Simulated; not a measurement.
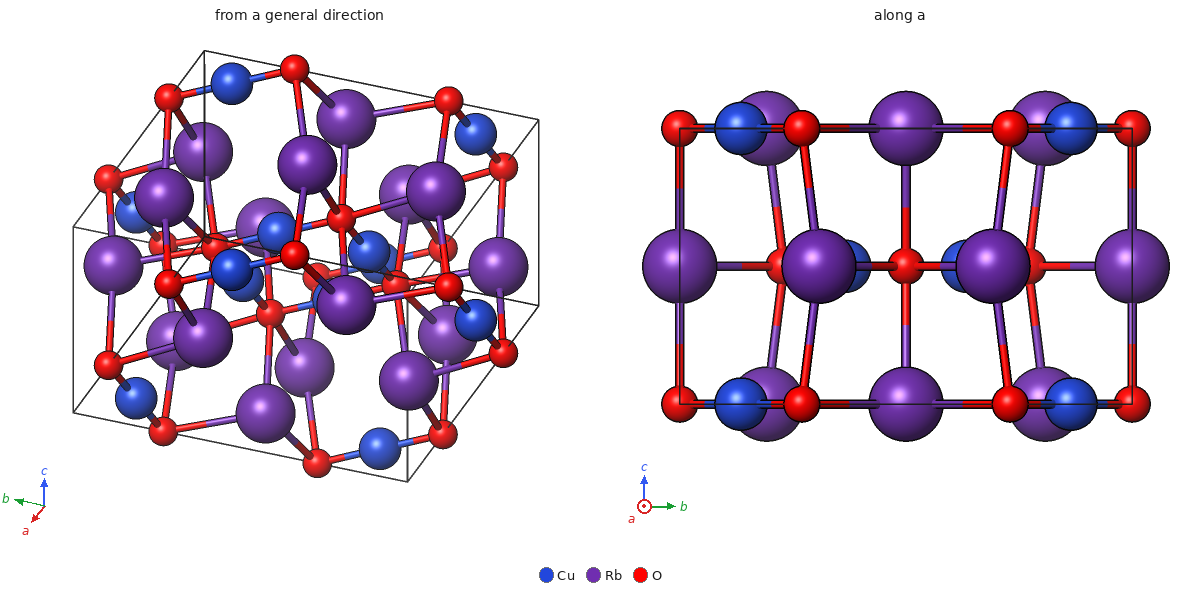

Structure drawing (ball-and-stick), viewed from a general direction and along the a axis. The conventional unit cell is outlined; an atom on or near a face, edge or corner is repeated at each equivalent position.

> Count the atoms and give the formula.

RbCuO. The cell holds 8 Rb, 8 Cu, 8 O, counting shared atoms by their share.

> Give the crystal system and centring.

Body-centred tetragonal.

> What is Cu bonded to?

Each Cu has two O in a linear arrangement. Some metal-metal contacts may not be counted.

> Describe the connectivity.

With all bonds counted the structure is a three-dimensional framework. Leaving out the bonds to Rb, what remains is separate Cu4O4 groups.

About the cell: it is a structure as deposited in the Crystallography Open Database, scaled to 98.4 % of the listed volume, and it is unrelaxed. It went into a calculation with the program.

At this level of theory the cell isn't at rest (compressed, at 4 GPa and forces up to 1.5 eV/Å), so its distances can differ from those at equilibrium, the more so the softer the solid.

Run time: the run behind this (12 atoms in its input) took 1.7 min of wall time on 2 threads (processor not recorded). The program was a development build.
